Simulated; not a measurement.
ThTe (space group Pm-3m, No. 221): the input geometry of an electronic-structure calculation (not necessarily at equilibrium).

```cif
data_structure
_symmetry_space_group_name_H-M 'P 1'
_symmetry_Int_Tables_number 1
_cell_length_a 3.8669
_cell_length_b 3.8669
_cell_length_c 3.8669
_cell_angle_alpha 90.000
_cell_angle_beta 90.000
_cell_angle_gamma 90.000
_cell_volume 57.82
loop_
_atom_site_label
_atom_site_type_symbol
_atom_site_fract_x
_atom_site_fract_y
_atom_site_fract_z
_atom_site_occupancy
Th1 Th 0.50000 0.50000 0.50000 1
Te1 Te 0.00000 0.00000 0.00000 1
```

Bonds are taken as Te–Th below 3.8 Å; no other contact counts. Atoms with one bond or none are removed and atoms with two bonds are replaced by edges, until no such atom is left.

What net does this leave?

The result is a uninodal 8-connected, three-periodic net: Th and Te are 8-connected nodes. It is the bcu net, known from CsCl and the body-centred cubic metals. It is a single net, without interpenetration.

| node | links | point symbol | coordination sequence |
| --- | --- | --- | --- |
| Th and Te | 8 | 4²⁴·6⁴ | 8 26 56 98 152 |

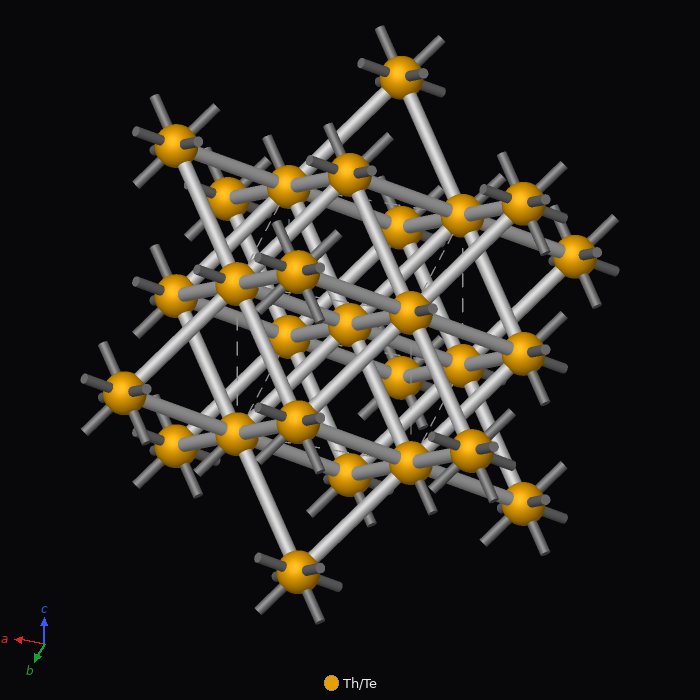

Nodes are coloured by topological kind. Edges to nodes outside the piece are drawn as stubs.

Timing: a run of the calculation behind this (2 atoms in its input) took 35 s of wall time on one thread (processor not recorded). The program was a development build.
